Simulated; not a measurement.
**GaBi: band edges up the ladder**

Aim: the gap, band edges and levels at named points of GaBi.

Computed with an electronic-structure code (DFT PBEsol, scalar-relativistic, plane waves, PAW, unless a step's input says otherwise).

That is the level of the relaxation; later steps name their own.

### 1 The system as given

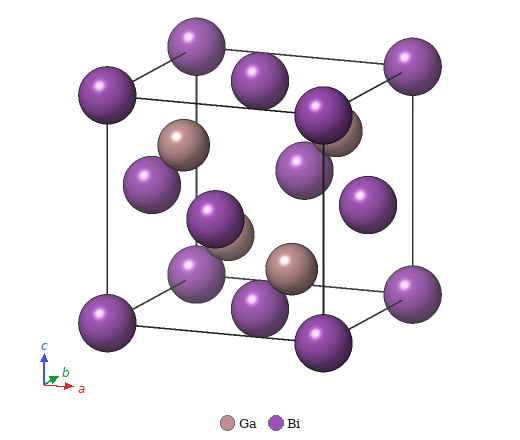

Start, viewed slightly off an axis; gallium pink, bismuth purple. Atoms on the faces are drawn again on the opposite ones. The cell drawn here is the conventional one.

As a file:

```xyz
2
Lattice="0.0000 3.1827 3.1827 3.1827 0.0000 3.1827 3.1827 3.1827 0.0000" Properties=species:S:1:pos:R:3 pbc="T T T"
Ga    1.5913    1.5913    1.5913
Bi    0.0000    0.0000    0.0000
```

Source of the structure: the Materials Project (structure only).

### 2 Probe: one point at the start

Contents of input.yaml:

```yaml
crystal:
  lattice:
    - [0.0, 3.18266425, 3.18266425]
    - [3.18266425, 0.0, 3.18266425]
    - [3.18266425, 3.18266425, 0.0]
  atoms:
    - { symbol: Ga, position: [0.25, 0.25, 0.25] }
    - { symbol: Bi, position: [0.0, 0.0, 0.0] }
basis:
  ecutwfc: 420
kpoints:
  mp_grid: { grid: [6, 6, 6] }
hamiltonian:
  xc: pbesol
scf:
  occupations: { method: gaussian, width: 0.1 }
output:
  forces: true
  stress: true
  eigenvalues: true
```

Started as:

```
$ dft run input.yaml --threads 2 --pin off --max-ram 5120MiB --backend cpu --events-out ev --progress --plain --runs-dir out
```

Output, cut to the lines that bear on the results:

```text
Warning: RAYON_NUM_THREADS=2 ignored (pool sized by the plan → 2); use --threads N
[...]
Pseudopotentials: kind: paw
Pseudopotential: Ga, paw, valence charge 13, recommended cutoff 420 eV (normal), Ga.paw
Pseudopotential: Bi, paw, valence charge 15, recommended cutoff 420 eV (normal), Bi.paw
Functional definition: PBEsol
[...]
Crystal: 2 atoms, lattice volume = 64.477 Å³
Basis set: ecut = 420 eV, 1243 PW (Γ), exchange–correlation on 64×64×64 points (8 copies of the dense FFT grid, shifted against one another)
Bands: 18, of which v1, the nominal top of the filled ones, is band 14 counted from 1 (13 counted from 0)
Symmetry: 24 space group operations
Space group: F-43m (ITA 216), of the structure as read, at distance tolerance 4.0e-5 Å
k-points: 16 of 216 (time reversal used)
[...]
SCF iter   1: F=—  HF=-15985.061029 eV  |F-HF|=—  |Δ(HF+E_count)|=         —  Δρ=2.14e-3  dr2=4.87e-3  ethr=1.77e-3  ⟨swp⟩=5.6  Hψ=1489  notcnv=0
[...]
SCF iter   6: F=-15985.060035 eV  HF=-15985.060035 eV  |F-HF|=1.54e-8  |Δ(HF+E_count)|=   7.28e-7  Δρ=5.14e-6  dr2=8.85e-9  ethr=3.57e-10  ⟨swp⟩=7.2  Hψ=1447  notcnv=0
[...]
SCF converged after 6 iterations
Free energy (F): -15985.060035 eV
[...]
E sigma→0 (E₀):  -15985.057984 eV
Entropy (-TS):   -0.004102 eV (-2.051 meV/atom)
Fermi energy:    7.150479 eV
[...]
--- Forces (eV/Å), atoms counted from 1 ---
  atom   1  Ga    -0.00000000    -0.00000000     0.00000000
  atom   2  Bi     0.00000000     0.00000000     0.00000000
[...]
--- Stress (GPa, compression-positive) ---
       -0.494981       0.000000      -0.000000
       -0.000000      -0.494981       0.000000
       -0.000000       0.000000      -0.494981
  P = ⅓ Tr σ = -0.4950 GPa (-4.950 kbar)
--- Band table (eV; the first three rows and the last of 16) ---
  k-point 0: bands = ["-15.1795", "-15.1795", "-15.1795", "-15.1436", "-15.1436", "-7.6516", "-7.6516", "-7.6516", "-7.6145", "-7.6145", "-4.8105", "5.5485", "7.4682", "7.4682", "7.4682", "10.1266", "10.1266", "10.1266"]
[...]
```

Wall time 1.4 s (2 threads of Intel Xeon at 2.70GHz, shared host); peak memory 0.36 GiB.

The probe gives pressure -0.5 GPa, largest force 0.00 eV/Å, gap on this mesh none (metal). By this gap the next run takes a mesh of 12×12×12.

### 3 Relaxing cell and atoms

Changes to input.yaml since step 2:

```diff
@@ -11,3 +11,3 @@
 kpoints:
-  mp_grid: { grid: [6, 6, 6] }
+  mp_grid: { grid: [12, 12, 12] }
 hamiltonian:
@@ -20 +20,6 @@
   eigenvalues: true
+relax:
+  adjacent_minimum: "off"
+  f_tol: 0.005
+  max_steps: 80
+  cell: { stress_tol: 0.05 }
```

Started as:

```
$ dft run input.yaml --threads 2 --pin off --max-ram 5120MiB --backend cpu --events-out ev --progress --plain --runs-dir out
```

Output:

```text
Warning: RAYON_NUM_THREADS=2 ignored (pool sized by the plan → 2); use --threads N
Engine: dft, x86_64-unknown-linux-gnu
Pseudopotentials: kind: paw
Pseudopotential: Ga, paw, valence charge 13, recommended cutoff 420 eV (normal), Ga.paw
Pseudopotential: Bi, paw, valence charge 15, recommended cutoff 420 eV (normal), Bi.paw
Functional definition: PBEsol
  exchange = pbesol_x
  correlation = pbesol_c
Crystal: 2 atoms, lattice volume = 64.477 Å³
Basis set: ecut = 420 eV, 1243 PW (Γ), exchange–correlation on 64×64×64 points (8 copies of the dense FFT grid, shifted against one another)
Bands: 18, of which v1, the nominal top of the filled ones, is band 14 counted from 1 (13 counted from 0)
Symmetry: 24 space group operations
Space group: F-43m (ITA 216), of the structure as read, at distance tolerance 4.0e-5 Å
k-points: 72 of 1728 (time reversal used)
Non-local potential: Ga, projectors of the file, l = 0: 2, l = 1: 2, l = 2: 3, l = 3: 1
Non-local potential: Bi, projectors of the file, l = 0: 2, l = 1: 2, l = 2: 2, l = 3: 2
PAW form: soft (Blöchl's): semilocal exchange-correlation on the pseudo side does not see the compensation charge
PAW frozen core: Ga, regenerated for the run's functional, and the local potential with it (the file was generated under x = pbe(κ = 0.804, μ = 0.2195149727645171), c = pbe(β = 0.06672455060314922))
PAW frozen core: Bi, regenerated for the run's functional, and the local potential with it (the file was generated under x = pbe(κ = 0.804, μ = 0.2195149727645171), c = pbe(β = 0.06672455060314922))
PAW one-centre angular grid: Ga, 590 points (default); XC on 64 Gauss nodes
PAW one-centre angular grid: Bi, 590 points (default); XC on 64 Gauss nodes
Initial density: superposition of atomic densities (neutral atoms: chi_scale 0, normalization atom), corrected by the library's trained network
Initial wavefunctions: pseudopotential atomic-orbital guess
Functional: x = pbesol(κ = 0.804, μ = 0.12345679012345678), c = pbesol(β = 0.046)
SCF iter   1: F=—  HF=-15985.100274 eV  |F-HF|=—  |Δ(HF+E_count)|=         —  Δρ=2.35e-3  dr2=6.22e-3  ethr=1.77e-3  ⟨swp⟩=5.7  Hψ=6518  notcnv=0
preconditioner: auto → none  [insulator: Δε(μ)=0.118 eV  Ē_g=18.546 eV  σ=0.100 eV  W_gap=0.53  n_scr=14 (ndim 8)  ℏωp=24.5 eV  f_vac=0.110  D(μ)=0.21/eV (n_scr^D=0)  ε∞_Penn≈2.7]
SCF iter   2: F=—  HF=-15985.098650 eV  |F-HF|=—  |Δ(HF+E_count)|=   1.62e-3  Δρ=7.83e-4  dr2=6.59e-4  ethr=2.22e-5  ⟨swp⟩=2.1  Hψ=2545  notcnv=0
SCF iter   3: F=—  HF=-15985.098916 eV  |F-HF|=—  |Δ(HF+E_count)|=   2.66e-4  Δρ=3.90e-4  dr2=8.80e-5  ethr=2.35e-6  ⟨swp⟩=2.0  Hψ=1945  notcnv=0
SCF iter   4: F=—  HF=-15985.098948 eV  |F-HF|=—  |Δ(HF+E_count)|=   3.10e-5  Δρ=1.18e-4  dr2=1.14e-5  ethr=3.14e-7  ⟨swp⟩=2.0  Hψ=1945  notcnv=0
SCF iter   5: F=—  HF=-15985.098950 eV  |F-HF|=—  |Δ(HF+E_count)|=   2.92e-6  Δρ=3.69e-5  dr2=5.72e-7  ethr=4.07e-8  ⟨swp⟩=2.0  Hψ=1945  notcnv=0
SCF iter   6: F=-15985.098951 eV  HF=-15985.098951 eV  |F-HF|=1.91e-8  |Δ(HF+E_count)|=   8.34e-7  Δρ=5.50e-6  dr2=1.09e-8  ethr=3.57e-10  ⟨swp⟩=7.4  Hψ=6525  notcnv=0
SCF 1 converged in 6 iterations: F = -15985.098951 eV  dr2 = 1.09e-8
relax step   1: F+E_penalty+E_count = -15985.09895128 eV  Δ(F+E_penalty+E_count) = +0.000e0 eV  max|allowed force component| = 1.480e-16 eV/Å  Δτ_max = 0.0000 Å  P = -0.630 GPa  Ω = 64.477 Å³  (6 SCF iters, dr2 threshold 1.00e-7 eV, accepted)
Crystal: 2 atoms, lattice volume = 63.070 Å³
Initial density: handed on by an earlier stage of this run
Initial wavefunctions: those handed on with the density
iter 1 solved again at ethr=1.08e-6 eV; its pass at ethr=3.10e-3 eV (dr2=3.01e-4 eV) is discarded
SCF iter   1: F=—  HF=-15985.100847 eV  |F-HF|=—  |Δ(HF+E_count)|=         —  Δρ=6.33e-4  dr2=3.19e-4  ethr=1.08e-6  ⟨swp⟩=2.9  Hψ=8665  notcnv=0
preconditioner: auto → Kerker (q_TF=auto, 2.383 Å⁻¹)  [metal: Δε(μ)=0.084 eV  Ē_g=18.691 eV  σ=0.100 eV  W_gap=0.42  n_scr=14 (ndim 8)  ℏωp=24.7 eV  f_vac=0.077  D(μ)=0.22/eV (n_scr^D=0)]
SCF iter   2: F=—  HF=-15985.100825 eV  |F-HF|=—  |Δ(HF+E_count)|=   2.19e-5  Δρ=4.15e-4  dr2=1.58e-4  ethr=1.08e-6  ⟨swp⟩=1.0  Hψ=1296  notcnv=0
SCF iter   3: F=—  HF=-15985.100814 eV  |F-HF|=—  |Δ(HF+E_count)|=   1.10e-5  Δρ=9.16e-5  dr2=1.40e-5  ethr=5.63e-7  ⟨swp⟩=1.0  Hψ=1311  notcnv=0
SCF iter   4: F=—  HF=-15985.100820 eV  |F-HF|=—  |Δ(HF+E_count)|=   5.42e-6  Δρ=4.08e-5  dr2=2.12e-6  ethr=5.00e-8  ⟨swp⟩=2.0  Hψ=1505  notcnv=0
SCF iter   5: F=-15985.100821 eV  HF=-15985.100821 eV  |F-HF|=1.79e-7  |Δ(HF+E_count)|=   1.14e-6  Δρ=1.75e-5  dr2=1.03e-7  ethr=7.14e-10  ⟨swp⟩=4.9  Hψ=6759  notcnv=0
SCF 2 converged in 5 iterations: F = -15985.100821 eV  dr2 = 1.03e-7
relax step   2: F+E_penalty+E_count = -15985.10082050 eV  Δ(F+E_penalty+E_count) = -1.869e-3 eV  max|allowed force component| = 4.163e-17 eV/Å  Δτ_max = 0.0000 Å  P = +0.274 GPa  Ω = 63.070 Å³  energy of the carried Pulay correction = +2.215e-4 eV  (5 SCF iters, dr2 threshold 2.00e-7 eV, accepted)
Crystal: 2 atoms, lattice volume = 63.489 Å³
iter 1 solved again at ethr=1.10e-7 eV; its pass at ethr=3.10e-3 eV (dr2=3.09e-5 eV) is discarded
SCF iter   1: F=—  HF=-15985.101102 eV  |F-HF|=—  |Δ(HF+E_count)|=         —  Δρ=1.93e-4  dr2=2.95e-5  ethr=1.10e-7  ⟨swp⟩=3.0  Hψ=7608  notcnv=0
preconditioner: auto → Kerker (q_TF=auto, 2.380 Å⁻¹)  [metal: Δε(μ)=0.091 eV  Ē_g=18.667 eV  σ=0.100 eV  W_gap=0.45  n_scr=14 (ndim 8)  ℏωp=24.7 eV  f_vac=0.086  D(μ)=0.22/eV (n_scr^D=0)]
SCF iter   2: F=—  HF=-15985.101100 eV  |F-HF|=—  |Δ(HF+E_count)|=   1.34e-6  Δρ=1.27e-4  dr2=1.44e-5  ethr=1.05e-7  ⟨swp⟩=1.0  Hψ=1296  notcnv=0
SCF iter   3: F=—  HF=-15985.101100 eV  |F-HF|=—  |Δ(HF+E_count)|=   3.19e-7  Δρ=4.46e-5  dr2=1.99e-6  ethr=5.16e-8  ⟨swp⟩=2.3  Hψ=1957  notcnv=0
SCF iter   4: F=—  HF=-15985.101100 eV  |F-HF|=—  |Δ(HF+E_count)|=   2.87e-7  Δρ=2.16e-5  dr2=6.81e-7  ethr=7.09e-9  ⟨swp⟩=2.0  Hψ=1882  notcnv=0
SCF iter   5: F=-15985.101100 eV  HF=-15985.101100 eV  |F-HF|=3.78e-8  |Δ(HF+E_count)|=   2.96e-7  Δρ=8.40e-6  dr2=9.13e-8  ethr=6.70e-10  ⟨swp⟩=3.1  Hψ=4836  notcnv=0
SCF 3 converged in 5 iterations: F = -15985.101100 eV  dr2 = 9.13e-8
relax step   3: F+E_penalty+E_count = -15985.10110006 eV  Δ(F+E_penalty+E_count) = -2.796e-4 eV  max|allowed force component| = 6.014e-17 eV/Å  Δτ_max = 0.0000 Å  P = -0.008 GPa  Ω = 63.489 Å³  energy of the carried Pulay correction = +1.549e-4 eV  (5 SCF iters, dr2 threshold 1.88e-7 eV, accepted)
Basis set: ecut = 420 eV, 1243 PW (Γ), exchange–correlation on 60×60×60 points (8 copies of the dense FFT grid, shifted against one another)
Initial wavefunctions: pseudopotential atomic-orbital guess (no wavefunctions were taken with the density)
iter 1 solved again at ethr=1.06e-7 eV; its pass at ethr=3.10e-3 eV (dr2=2.97e-5 eV) is discarded
SCF iter   1: F=—  HF=-15985.100943 eV  |F-HF|=—  |Δ(HF+E_count)|=         —  Δρ=1.74e-5  dr2=1.20e-7  ethr=1.06e-7  ⟨swp⟩=3.5  Hψ=10042  notcnv=0
preconditioner: auto → Kerker (q_TF=auto, 2.380 Å⁻¹)  [metal: Δε(μ)=0.092 eV  Ē_g=18.667 eV  σ=0.100 eV  W_gap=0.45  n_scr=14 (ndim 8)  ℏωp=24.7 eV  f_vac=0.082  D(μ)=0.22/eV (n_scr^D=0)]
SCF iter   2: F=—  HF=-15985.100942 eV  |F-HF|=—  |Δ(HF+E_count)|=   2.96e-7  Δρ=1.38e-5  dr2=1.03e-7  ethr=4.29e-10  ⟨swp⟩=2.1  Hψ=2032  notcnv=0
SCF iter   3: F=—  HF=-15985.100942 eV  |F-HF|=—  |Δ(HF+E_count)|=   1.34e-8  Δρ=5.83e-6  dr2=3.50e-8  ethr=3.68e-10  ⟨swp⟩=2.0  Hψ=1679  notcnv=0
SCF iter   4: F=—  HF=-15985.100942 eV  |F-HF|=—  |Δ(HF+E_count)|=   1.13e-8  Δρ=2.11e-6  dr2=6.21e-9  ethr=1.25e-10  ⟨swp⟩=2.1  Hψ=1904  notcnv=0
SCF iter   5: F=—  HF=-15985.100942 eV  |F-HF|=—  |Δ(HF+E_count)|=   4.28e-9  Δρ=6.42e-7  dr2=5.63e-10  ethr=2.22e-11  ⟨swp⟩=2.4  Hψ=1734  notcnv=0
SCF iter   6: F=—  HF=-15985.100942 eV  |F-HF|=—  |Δ(HF+E_count)|=  3.13e-10  Δρ=2.22e-7  dr2=2.36e-11  ethr=2.01e-12  ⟨swp⟩=2.9  Hψ=1940  notcnv=0
SCF iter   7: F=-15985.100942 eV  HF=-15985.100942 eV  |F-HF|=0.00e0  |Δ(HF+E_count)|=  3.27e-11  Δρ=4.85e-8  dr2=1.53e-12  ethr=1.00e-12  ⟨swp⟩=6.5  Hψ=5915  notcnv=0
SCF 4 converged in 7 iterations: F = -15985.100942 eV  dr2 = 1.53e-12
relax step   4: F+E_penalty+E_count = -15985.10094238 eV  Δ(F+E_penalty+E_count) = +1.577e-4 eV  max|allowed force component| = 5.089e-17 eV/Å  Δτ_max = 0.0000 Å  P = -0.007 GPa  Ω = 63.489 Å³  stress off target by 6.60e-3 GPa  SCF on the basis re-selected at this cell (its energy is not comparable with the rows above)  (7 SCF iters)
basis re-selected at this cell: Δ(F+E_penalty+E_count) = +1.577e-4 eV, ΔP = +0.001 GPa vs the last step (what re-selecting the basis moved, of the pressure what is left beyond the Pulay correction that the steps carried, after the strain that the cell walked since its last selection, with what the two solves' SCF thresholds leave and, on support functions, any second-order correction that the steps lacked; it is no measure of the basis error at this ecutwfc). The dense FFT grid was sized anew with the basis: this SCF ran on 30×30×30 points, the steps before it on 32×32×32, so part of this shift can come from that change (see relax.cell in the input reference). This SCF's stress stands 6.60e-3 GPa from its target on what of the cell is left free (relax.cell.stress_tol is 5.00e-2 GPa) and its largest allowed force component is 5.09e-17 eV/Å (relax.f_tol is 5.00e-3 eV/Å): within both
SCF converged after 7 iterations
Free energy (F): -15985.100942 eV
Harris-Foulkes:  -15985.100942 eV  (|F-HF|=0.00e0)
Internal energy: -15985.099846 eV  (E = F + TS)
E sigma→0 (E₀):  -15985.100394 eV
Entropy (-TS):   -0.001096 eV (-0.548 meV/atom)
Fermi energy:    7.516803 eV
--- Per-component energies (eV) ---
  E_band       = -206.042031
  E_kinetic    = 418.701471
  E_local      = -3896.728377  (includes V_loc(G=0)·N_el)
  E_nonlocal   = 985.050871
  E_hartree    = 1592.040915
  E_xc         = -217.791134
  E_vxc        = -201.017754  (∫ρ·V_xc dr)
  E_paw        = -12457.949011  (= ΣΔE_a)
  E_vpaw       = -696.129479  (= ΣTr[D̂ρ^β])
  E_aug_tail   = -0.000576  (compensation charges beyond the density's cutoff)
  E_ewald      = -2409.376736
  E_core_change = 0.952730  (= ΣΔE_core)
  E_smearing   = -0.001096  (= −TS)
  E_closure    = 0.000000  (closes the sum)
  Σ components = -15985.100942   (vs F -15985.100942, Δ=0.00e0)
--- Forces (eV/Å), atoms counted from 1 ---
  atom   1  Ga    -0.00000000    -0.00000000    -0.00000000
  atom   2  Bi     0.00000000     0.00000000     0.00000000
  max |Σ_I F_I| component: 2.78e-17 eV/Å
--- Stress (GPa, compression-positive) ---
       -0.006602       0.000000      -0.000000
        0.000000      -0.006602       0.000000
        0.000000       0.000000      -0.006602
  P = ⅓ Tr σ = -0.0066 GPa (-0.066 kbar)
--- Band table (eV; the first three rows and the last of 72) ---
  k-point 0: bands = ["-15.0236", "-15.0236", "-15.0236", "-14.9853", "-14.9853", "-7.4867", "-7.4867", "-7.4867", "-7.4476", "-7.4476", "-4.7154", "5.8219", "7.6589", "7.6589", "7.6589", "10.3210", "10.3210", "10.3210"]
  k-point 1: bands = ["-15.0235", "-15.0230", "-15.0230", "-14.9852", "-14.9852", "-7.4898", "-7.4860", "-7.4860", "-7.4478", "-7.4478", "-4.6559", "5.2601", "7.5386", "7.5386", "7.8538", "10.4477", "10.4807", "10.4807"]
  k-point 2: bands = ["-15.0234", "-15.0217", "-15.0217", "-14.9849", "-14.9849", "-7.4979", "-7.4841", "-7.4841", "-7.4482", "-7.4482", "-4.4840", "4.2001", "7.2657", "7.2657", "7.8700", "10.8344", "10.8344", "11.0773"]
  k-point 71: bands = ["-15.0230", "-15.0182", "-15.0083", "-14.9867", "-14.9797", "-7.5442", "-7.4700", "-7.4681", "-7.4522", "-7.4508", "-3.0230", "1.0472", "4.4228", "4.6698", "11.0212", "11.1508", "11.8592", "12.1947"]
--- Relaxed structure (3 steps of the walk, 3 accepted, 1 SCFs on fresh bases) ---
  F+E_penalty+E_count = -15985.10094238 eV   max|allowed force component| = 5.089e-17 eV/Å   (the final SCF, on the basis selected at the relaxed cell)
  cell:  # Å, volume = 63.4894 Å³
    - [-2.9807926392439193e-33, 3.166336974062112, 3.166336974062112]
    - [3.166336974062112, 9.171669659212061e-33, 3.166336974062112]
    - [3.166336974062112, 3.166336974062112, 1.1082434171547907e-32]
  atoms:
    - { symbol: Ga, position: [0.24999999999999997, 0.24999999999999997, 0.24999999999999997] }
    - { symbol: Bi, position: [-1.9442996649290592e-33, 1.900805848466065e-33, 1.8106664897094256e-33] }
```

It took 32 s on 2 threads of Intel Xeon at 2.70GHz, shared host; peak memory 0.47 GiB.

The steps of the relaxation:

```csv
step,E - E(step 1) (eV/cell),largest force component (eV/Å),pressure (GPa),volume (Å³)
1,0.0000,0.0000,-0.63,64.48
2,-0.0019,0.0000,0.27,63.07
3,-0.0021,0.0000,-0.01,63.49
4,-0.0020,0.0000,-0.01,63.49
```

Step 1 is the start. Step 4 repeats the geometry before it on a plane-wave basis chosen anew for that cell, so its energy need not be comparable with the rows above.

Lengths and angles in the start's conventional setting:

|  | before | after | change |
| --- | --- | --- | --- |
| a (Å) | 6.365 | 6.333 | -0.5 % |
| b (Å) | 6.365 | 6.333 | -0.5 % |
| c (Å) | 6.365 | 6.333 | -0.5 % |
| volume (Å³/atom) | 32.24 | 31.74 | -1.5 % |
| shortest distance (Å) | 2.756 | 2.742 | -0.5 % |
| space group (0.01 Å) | F-43m | F-43m | same |

Forces and stress were held to the start's 24 operations: a distortion of lower symmetry was not tested.

(Continued in part 2 of 2.)
